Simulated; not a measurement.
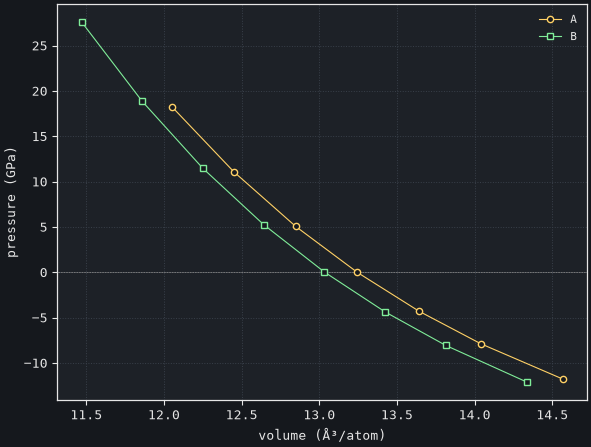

Plotted: pressure against volume, with one curve for each functional, for ZrCu₅ (space group F-43m). The labels are replaced by letters. In alphabetical order the cases are: PBEsol; r2SCAN.

How it was computed, with an electronic-structure code: third-order Birch-Murnaghan fit to density functional energies at scaled volumes of the given relaxed cell, shape and atoms relaxed at each volume (as far as symmetry leaves them free); energies count from the fitted minimum; plane waves with PAW datasets, Γ-centred k mesh. All runs: no spin polarisation.

- k mesh: 10×10×10
- occupations: Gaussian
- smearing width: 0.1 eV

Which letter stands for which functional?

A: r2SCAN; B: PBEsol.

Note: no spin polarisation, a magnetic state may lie lower.

Time and hardware: 15 of the runs behind this (inputs of 6 atoms) took 12 s to 4.8 min of wall time each (median 1.7 min), on one thread of various AMD EPYC, Arm Neoverse and Intel Xeon processors. The hosts were shared, and the program was a development build.
